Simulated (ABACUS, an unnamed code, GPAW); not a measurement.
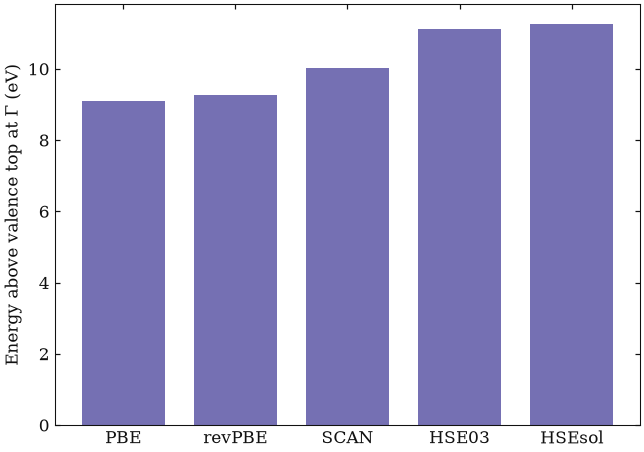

Lowest conduction level at Γ, counted from the valence-band top at Γ, by several methods on one cell of rocksalt LiF, space group Fm-3m, 2 atoms in the primitive cell; cubic a = 4.028 Å. All runs are without spin-orbit coupling and carry no moments.

```csv
method,program,Γ (eV)
PBE,unnamed code,9.09
revPBE,unnamed code,9.26
SCAN,ABACUS,10.02
HSE03,unnamed code,11.11
HSEsol,unnamed code,11.25
```

One method is left out: G0W0@PBE. Predict its row. It was run as: PBE, GPAW PAW data sets (gpaw-data 1.2.1), 6×6×6 k mesh, 600 eV cutoff, Fermi-Dirac smearing of 0.001 eV (GPAW 26.7.0), G0W0 with response cutoff 250 eV, frequency model plasmon pole and response bands 146, extrapolated in the response cutoff.

It starts from PBE, whose row gives 9.09 eV at Γ in another program. G0W0@PBE gives 13.56 eV at Γ, which is +4.47 eV from PBE at Γ.

How do the methods rank at Γ?

From low to high: PBE 9.09, revPBE 9.26, SCAN 10.02, HSE03 11.11, HSEsol 11.25, G0W0@PBE 13.56 eV.

Settings. PBE: unnamed-code PAW, 11×11×11 k mesh, 420 eV cutoff, Fermi-Dirac smearing of 0.05 eV (unnamed code). revPBE: JTH PAW, 11×11×11 k mesh, 1500 eV cutoff, tetrahedron occupations (unnamed code). SCAN: SG15 ONCV 1.2 PBE, 7×7×7 k mesh, 1320 eV cutoff, Fermi-Dirac smearing of 0.05 eV (ABACUS). HSE03: unnamed-code PAW, 6×6×6 k mesh, 420 eV cutoff, Fermi-Dirac smearing of 0.1 eV (unnamed code). HSEsol: HSEsol with D4 dispersion, unnamed-code PAW, 6×6×6 k mesh, 420 eV cutoff, Fermi-Dirac smearing of 0.02 eV (unnamed code).

These are six of the 37 methods that were run on this cell. The runs come from different programs and meshes, which adds differences of its own. LDA, GGA and most meta-GGA functionals understate gaps. revPBE, HSE03 and HSEsol: the PAW data sets were made with another functional. HSE03 and HSEsol: the k mesh is coarse, so the values aren't converged, least of all with exact exchange. SCAN: the potentials were made for another functional. G0W0@PBE: the k mesh is coarse, so the values aren't converged. G0W0@PBE: the quasiparticle gap is taken among the few k points that were corrected. G0W0@PBE: the long-wavelength limit can be off by a per cent or two.

Run times: PBE single point in the unnamed code, 0.8 s on one thread; HSE03 single point in the unnamed code, 3.3 s on 2 threads; revPBE single point in the unnamed code, 20 s on one thread. The hosts were shared, so the times are rough. The unnamed code was a development build.
